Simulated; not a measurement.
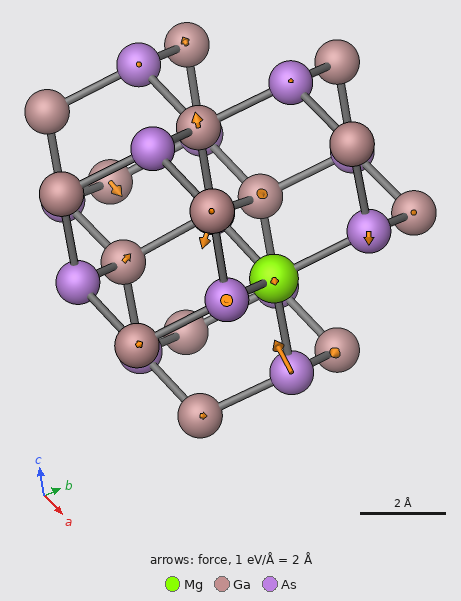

Starting geometry of a defect cell of composition MgGa₁₅As₁₆ (cell charge −1) with the computed forces as orange arrows. The picture is a ball-and-stick view of the atoms within 5.0 Å of the atom that moves most (axes of the cell of the calculation), seen slightly off an axis.

Case: Mg on a Ga site (a), charge -1, atoms relaxed at the host's cell.

These are results of DFT PBEsol, scalar-relativistic, plane waves, PAW, not measurements.

Input
```yaml
crystal:
  lattice:
    - [-5.6579528183, 5.6579528183, -5.6579528183]
    - [5.6579528183, 5.6579528183, 5.6579528183]
    - [5.6579528183, -5.6579528183, -5.6579528183]
  atoms:
    - { symbol: Mg, position: [0.2454549722, 0.7499174816, 6.49494e-05] }
    - { symbol: Ga, position: [-0.0038736264, -0.0010951201, 0.0005227168] }
    - { symbol: Ga, position: [0.4984350624, 0.7501583954, 0.7468880739] }
    - { symbol: Ga, position: [0.7497216465, 0.2501836696, 0.0005130586] }
    - { symbol: Ga, position: [0.2497967833, -0.001162237, 0.7469027865] }
    - { symbol: Ga, position: [0.4984662493, 0.4965666202, 0.0004794979] }
    - { symbol: Ga, position: [0.001091766, 0.2478304984, 0.7518192253] }
    - { symbol: Ga, position: [0.7497320255, 0.7501474492, 0.5005325341] }
    - { symbol: Ga, position: [0.5034015217, 0.0037848837, 0.5027996393] }
    - { symbol: Ga, position: [0.7474009076, 0.5013946615, 0.7517758758] }
    - { symbol: Ga, position: [-0.0038498749, 0.7501653138, 0.2492656497] }
    - { symbol: Ga, position: [0.2496949484, 0.2501155242, 0.5004857416] }
    - { symbol: Ga, position: [0.0010770957, 0.501453308, 0.4981505528] }
    - { symbol: Ga, position: [0.7520279739, 0.0037213587, 0.2540749348] }
    - { symbol: Ga, position: [0.5033957127, 0.2524545306, 0.2541516671] }
    - { symbol: Ga, position: [0.2498052637, 0.4965288769, 0.2491910354] }
    - { symbol: As, position: [0.2533768671, 0.748615414, 0.7414132774] }
    - { symbol: As, position: [-0.0005599932, -0.0025324603, 0.7501775548] }
    - { symbol: As, position: [0.5000797609, 0.7501640174, 0.498180232] }
    - { symbol: As, position: [0.7521106905, 0.2524739616, 0.7531858176] }
    - { symbol: As, position: [0.2497842062, 0.0004993446, 0.498200295] }
    - { symbol: As, position: [0.4970499176, 0.4997979763, 0.7501206135] }
    - { symbol: As, position: [0.0023612092, 0.2524509989, 0.5028124584] }
    - { symbol: As, position: [0.7474176806, 0.7501404551, 0.2508725435] }
    - { symbol: As, position: [0.5070496306, 0.0085740322, 0.2596260706] }
    - { symbol: As, position: [0.752113587, 0.5028203178, 0.5028529818] }
    - { symbol: As, position: [-0.0109678254, 0.7537805195, 0.0043386845] }
    - { symbol: As, position: [0.2497655297, 0.2478114887, 0.2508588074] }
    - { symbol: As, position: [-0.0005519796, 0.4998100197, 0.2478124923] }
    - { symbol: As, position: [0.7473888221, 0.0005102635, 0.0004898737] }
    - { symbol: As, position: [0.5000702269, 0.2478549668, 0.0005355126] }
    - { symbol: As, position: [0.2508626971, 0.4911544291, 0.0017877562] }
  host:
    lattice:
      - [0.0, 2.8289764091, 2.8289764091]
      - [2.8289764091, 0.0, 2.8289764091]
      - [2.8289764091, 2.8289764091, 0.0]
    atoms:
      - { symbol: Ga, position: [0.0, 0.0, 0.0] }
      - { symbol: As, position: [0.75, 0.75, 0.75] }
total_charge: -1
basis:
  ecutwfc: 420
  xc_grid: 2
kpoints:
  mp_grid: { grid: [3, 3, 3], shift: [0.0, 0.0, 0.0] }
hamiltonian:
  xc: pbesol
scf:
  occupations: { method: gaussian, width: 0.02 }
output:
  forces: true
  stress: false
  eigenvalues: true
  charged_corrections:
    defect_position: [0.25, 0.75, 0.0]
    epsilon: [[16.1952, 0.0, 0.0], [0.0, 16.1952, 0.0], [0.0, 0.0, 16.1952]]
  write_density: true
  write_potential: true
  elf: true
  volumetric_format: npy
relax:
  adjacent_minimum: "off"
  f_tol: 0.025
  max_steps: 45
```

Launched with:
```bash
dft run input.yaml --threads 4 --pin off --max-ram 8192MiB --backend cpu --events-out ev --progress --plain --runs-dir out
```

**Is this structure relaxed? If not, where do the atoms go?**

It isn't relaxed: the largest force vector, on As17, is 0.54 eV/Å. The final displacements follow the starting forces only in part (cosine between the two patterns 0.75). After 2 geometry steps the energy has fallen by 31.5 meV per cell of the calculation. Largest force component: 0.47 eV/Å at the start, 0.0013 eV/Å at the end. As27 moves most: 0.058 Å along [1 −2 −2]. Largest moves by element: As 0.058 Å, Mg 0.037 Å, Ga 0.007 Å. The cell stays as it was. Some distances before and after: Ga3–As17 2.379 → 2.419 Å, Ga5–As17 2.447 → 2.419 Å, Ga11–As27 2.390 → 2.419 Å, Mg1–As17 2.558 → 2.530 Å. Bond angles that change, for instance: Mg1–As27–Ga10 106.3° → 108.5°, Ga2–As27–Ga11 112.6° → 110.4°, As17–Mg1–As27 111.7° → 109.5°.

Limits of the set-up: the cell is charged, on a uniform background, and energies carry no finite-size correction.

Timing: the PBEsol relaxation behind this (32 atoms in its input) needed 14 min of wall time on 4 threads of Arm Neoverse N1, with a peak memory of 4.8 GiB. The machine was shared with other jobs. The program was a development build.
